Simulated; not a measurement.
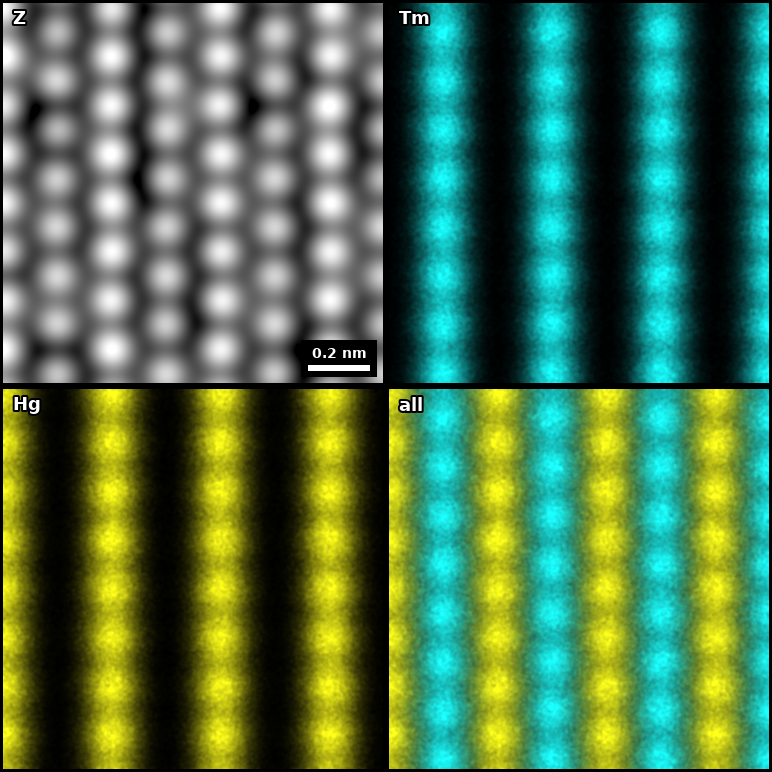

A crystal along [210]. Panel Z: Simulation: incoherent imaging, intensity Z^1.7 per atom, probe width 1.06 Å, thin sample. The probe carries 25 % of its weight in a tail 2.5 times as wide. The display is stretched by a gamma of 0.65; percentages refer to the linear signal. The speckle of an amorphous layer was added. The other panels are simulated element maps (the number of atoms of one element along the beam, blurred by 1.4 Å, with counting noise; each on its own scale, no channelling); the last overlays them.

Q: Describe the distribution of the elements over the columns.

A: The projected cell (1.62 × 3.63 Å, 90°) holds 2 columns: 1 of Tm and 1 of Hg. No column is shared by two of the mapped elements. The brightest columns of the Z-contrast image hold Hg.

The crystal is TmHg (Pm-3m, No. 221). Model: the input geometry of a calculation.

Cost: the run behind this (4 atoms in its input) took 13 s (wall time) on 2 threads (processor not recorded). The program was a development build.
